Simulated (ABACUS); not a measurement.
## Tm: 7 runs along one coordinate

System: Tm (Im-3m, 1 atom in the cell).
Method: Kohn-Sham DFT of a periodic cell, PBE, PseudoDojo NC SR 0.4.1 PBE standard, lanthanides 3+ (f in core), spin-polarised (ABACUS 3.10.1).

The 7 runs differ only in the geometry, by an even scaling of the cell at fixed fractional positions. The structure derives from a Materials Project entry.

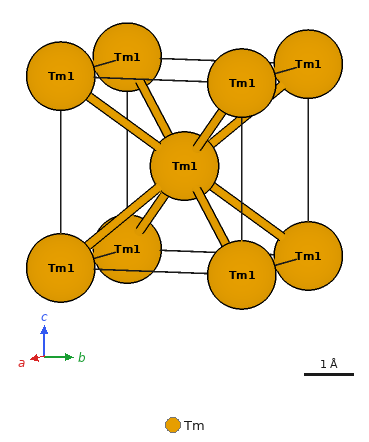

Figure 1. The structure of run 4 (ball-and-stick view of the cell 2 times as large as that of the calculation, set on its symmetry axes, seen slightly off an axis; atoms are numbered from 1 in the order of the input).

## Input of run 4
```
INPUT_PARAMETERS
suffix              Tm
calculation         scf
basis_type          pw
pseudo_dir          ./
symmetry            1
dft_functional      pbe
ecutwfc             50
pseudo_rcut         10
nspin               2
nbands              10
ks_solver           dav
smearing_method     fd
smearing_sigma      0.00367493
scf_thr             1e-08
scf_nmax            100
mixing_type         broyden
mixing_beta         0.4
cal_force           1
cal_stress          1
kpar                4
```

## File STRU of run 4
```
ATOMIC_SPECIES
Tm 168.9342 Tm.upf

LATTICE_CONSTANT
1.8897261246

LATTICE_VECTORS
-1.9705499473 1.9705499473 1.9705499473
1.9705499473 -1.9705499473 1.9705499473
1.9705499473 1.9705499473 -1.9705499473

ATOMIC_POSITIONS
Direct

Tm
0.0
1
0.0000000000 0.0000000000 0.0000000000 1 1 1 mag 0
```

## File KPT of run 4
```
K_POINTS
0
Gamma
10 10 10 0 0 0
```

Command:
```bash
OMP_NUM_THREADS=1 mpirun -np 4 abacus > log
```

Lattice vectors (Å) and fractional positions of run 4:
```
  -1.970550    1.970550    1.970550
   1.970550   -1.970550    1.970550
   1.970550    1.970550   -1.970550
Tm  0.000000  0.000000  0.000000
```

Run 5 differs from it as follows:
```diff
--1.9705499473 1.9705499473 1.9705499473
-1.9705499473 -1.9705499473 1.9705499473
-1.9705499473 1.9705499473 -1.9705499473
+-1.9836003273 1.9836003273 1.9836003273
+1.9836003273 -1.9836003273 1.9836003273
+1.9836003273 1.9836003273 -1.9836003273
```

## Results, with one run withheld

```tsv
run	volume per atom (Å³)	free energy per atom, from the lowest run given (meV)	pressure (GPa)
1	28.771	10.41	1.94
2	29.383	3.32	0.93
3	29.995	0.00	−0.01
4	30.607	0.22	−0.88
5	31.219	?	?
6	31.831	10.04	−2.43
7	32.444	19.20	−3.11
```

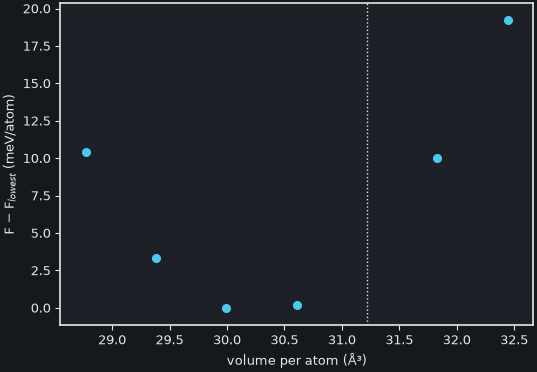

Figure 2. Free energy per atom of the runs given; the dotted line marks run 5.

Fit the runs given and predict run 5.

A cubic polynomial in V^(−2/3) (the Birch–Murnaghan form), fitted to the 6 runs given, misses them by at most 0.01 meV per atom. With x = V^(−2/3) − 0.10253 Å⁻², it reads F = −0.14048 − 781.73 x + 8.8134e+05 x² − 4.0787e+06 x³ (meV per atom). At run 5 it gives 3.64 meV per atom, and the run itself gives 3.59. The slope of the fit gives a pressure −dF/dV of −1.30 GPa there, and the run prints −1.69 GPa. The two needn't agree exactly: the fit is approximate, and the printed stress carries an error of its own. The fit has its minimum at 30.262 Å³ per atom, where V d²F/dV² gives 43.7 GPa: the bulk modulus at this level, since symmetry fixes the shape and the positions.

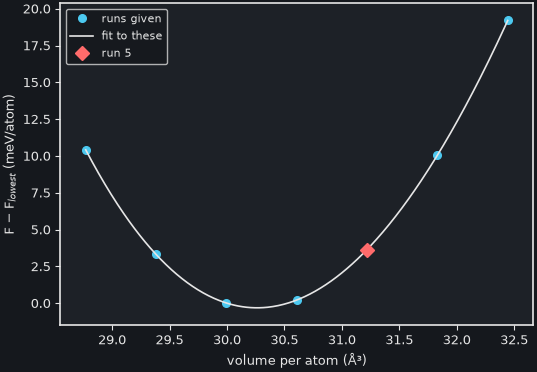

Figure 3. The fit and the withheld run.

## Some lines of the output (run 5)
```
[...]
 E_Fermi        0.7263777641         9.8828764917
 E_Fermi        0.7268168652         9.8888507694
 E_Fermi        0.7269761638         9.8910181385
 E_Fermi        0.7269596244         9.8907931079
 E_Fermi        0.7270131444         9.8915212847
 E_Fermi        0.7270935675         9.8926154966
 E_Fermi        0.7271143109         9.8928977252
 E_Fermi        0.7271226671         9.8930114177
 E_KS(sigma->0) -91.7082857864       -1247.7552405078
 E_Fermi        0.7271304231         9.8931169440
 final etot is -1247.7653276 eV
 EFERMI = 9.893116944 eV
 TOTAL-PRESSURE: -16.880447 KBAR
 !FINAL_ETOT_IS -1247.7653275563302486 eV
```

Notes: Points of doubt noted for this run: f electrons in core.

Timing: 7 timed runs behind this (PBE equation of state) took 4.3 to 5.6 s of wall time each (median 4.8 s), on 4 MPI ranks of AMD EPYC 9R45 (Zen 5). The hosts were shared, so the times are rough.
